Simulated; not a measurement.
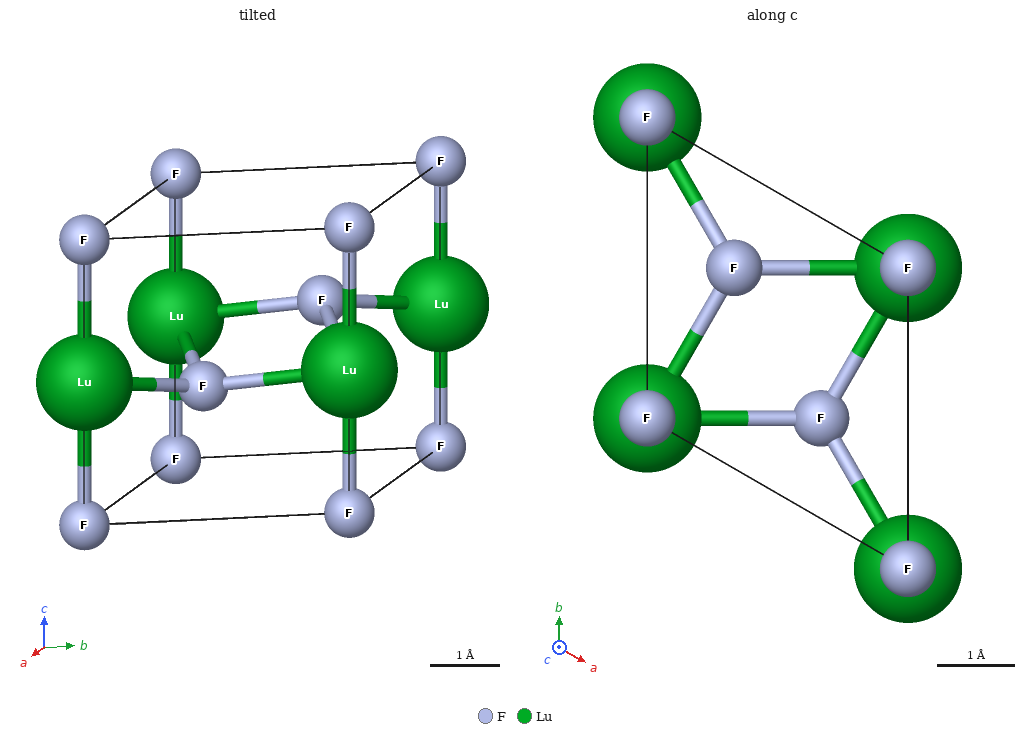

The figure gives a ball-and-stick picture of the atoms, viewed slightly off an axis and along the c axis. Thin lines show the conventional unit cell, with boundary atoms drawn in all their periodic places. Cell: a = 3.93 Å, b = 3.93 Å, c = 4.31 Å, α = 90.00°, β = 90.00°, γ = 120.00°.

Source of the structure: a structure listed in the Materials Project. Earlier steps of the study may have refined or changed the cell and positions. An electronic-structure calculation with the program was run on it.

**What structure is drawn here?**

The compound is LuF$_{3}$. Symmetry: P-3m1 (No. 164), primitive hexagonal lattice. One cell contains 1 Lu, 3 F, 4 atoms in all. Lu is linked to eight F in a distorted cubic arrangement at about 2.2 to 2.3 Å. F takes two kinds of site: 2d with three Lu at about 2.3 Å; 1a with two Lu in a linear arrangement at about 2.2 Å. The bonds build a three-dimensional framework.

The numbers come from an electronic-structure code, DFT PBE, scalar-relativistic, plane waves, PAW, using a kinetic-energy cutoff of 420 eV, k-points on a 10×10×8 grid, Gaussian smearing of 0.05 eV, no spin polarisation.

**How large a gap does the method give, if there is one?**

An insulator at this level, with a gap of 6.74 eV, indirect.

**What charge does Bader's analysis assign to each element?**

Lu +2.36 e; F -0.79 e.

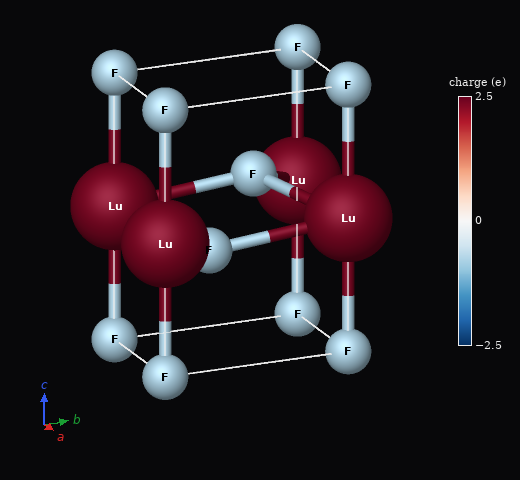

The atoms coloured by those charges. The run's cell of 4 atoms is drawn.

**Is this the optimised geometry for these settings?**

Yes. All forces vanish to within 0.01 eV/Å. The pressure is 0.0 GPa, close to zero.

Cost: the PBE single point behind this (4 atoms in its input) took 23 s (wall time) on 2 threads of Intel Xeon Platinum 8488C (Sapphire Rapids), with a peak memory of 0.65 GiB. The command was `dft run input.yaml --threads 2 --pin off --max-ram 3072MiB --backend cpu --events-out ev --progress --plain --runs-dir out`. The host was shared with other jobs. The program was a development build.
